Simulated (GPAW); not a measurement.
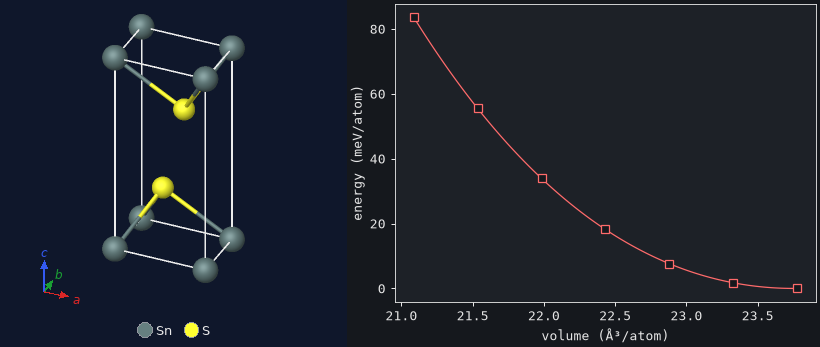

Figure. Energy against volume for SnS₂, space group P-3m1 (No. 164). The conventional cell is drawn beside the plot.

A third-order Birch–Murnaghan fit gives V0 = 23.75 Å³/atom, B0 = 70.6 GPa and B′ = 4.9. The energy falls from 83.66 meV/atom at volume 21.09 Å³/atom to 0.02 meV/atom at 23.78 Å³/atom.

Method: PAW DFT in plane waves, on a grid or in atomic orbitals, no spin polarisation; energies at scaled volumes of the given cell, shape and fractions fixed, counted from the fit's minimum, third-order Birch-Murnaghan fit (GPAW 26.7.0). Level: optB88-vdW.

k mesh 6×6×3; occupations Fermi–Dirac; smearing width 0.05 eV; potentials GPAW PAW data sets (gpaw data 1.2.1); wave cutoff 600 eV; program settings basis pw.

Cell as given: a = 3.639 Å, b = 3.639 Å, c = 5.868 Å, α = 90.00°, β = 90.00°, γ = 120.00°; 3 atoms.

Keep in mind: the fit and the printed pressures don't fully agree, or the minimum lies near the end of the range; shape and atomic fractions are frozen while scaling, which makes layered, chain and framework solids too stiff.

The optB88-vdW equation of state behind this (3 atoms in its input) took 84 s of wall time on one thread of Intel Xeon 6975P-C (Granite Rapids). The host was shared with other jobs, which can slow a run.
